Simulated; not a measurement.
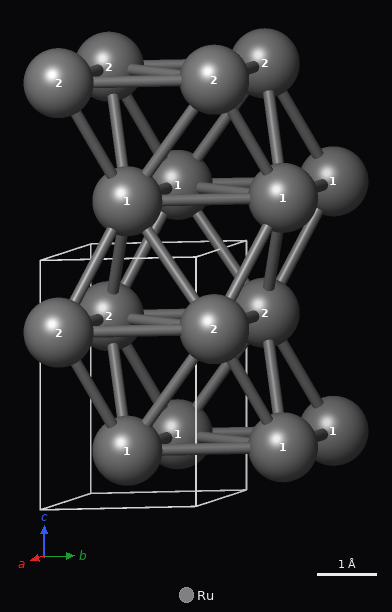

The starting point is a crystal of Ru (set up in P6_3/mmc). A ball-and-stick model of the cell of the calculation, repeated 2 × 2 × 2 with one cell outlined, seen from a free direction.

The calculation used DFT PBE, scalar-relativistic, plane waves, PAW. Settings: plane-wave cutoff 420 eV; k-point mesh 24 × 24 × 12; occupations gaussian; smearing width 0.1 eV; no spin polarisation.

The variant: Strain along c alone, −2.0 %, is applied. Symmetry leaves the atoms no freedom, so this is a single point.

Question: Predict the response.

Answer: Energy change: +10.2 meV per atom. Pressure: 0.0 GPa before, 7.1 GPa after. The principal stresses (compression positive) are 13.1 GPa along c and 4.1 GPa across it. All forces vanish by symmetry. It is metallic before and after. Among the bonded contacts that change: Ru–Ru 2.661 → 2.627 Å. The space group stays P6_3/mmc (No. 194).

The changed structure in the same view:

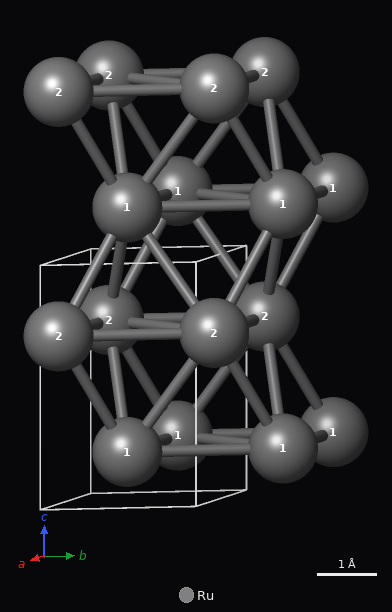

Of two of the runs behind this (PBE single point; inputs of 2 atoms), the shorter took 6.5 s of wall time and the longer 8 s, on one thread of Arm Neoverse V2 or Intel Xeon Platinum 8488C (Sapphire Rapids). The hosts were shared with other jobs. The program was a development build.
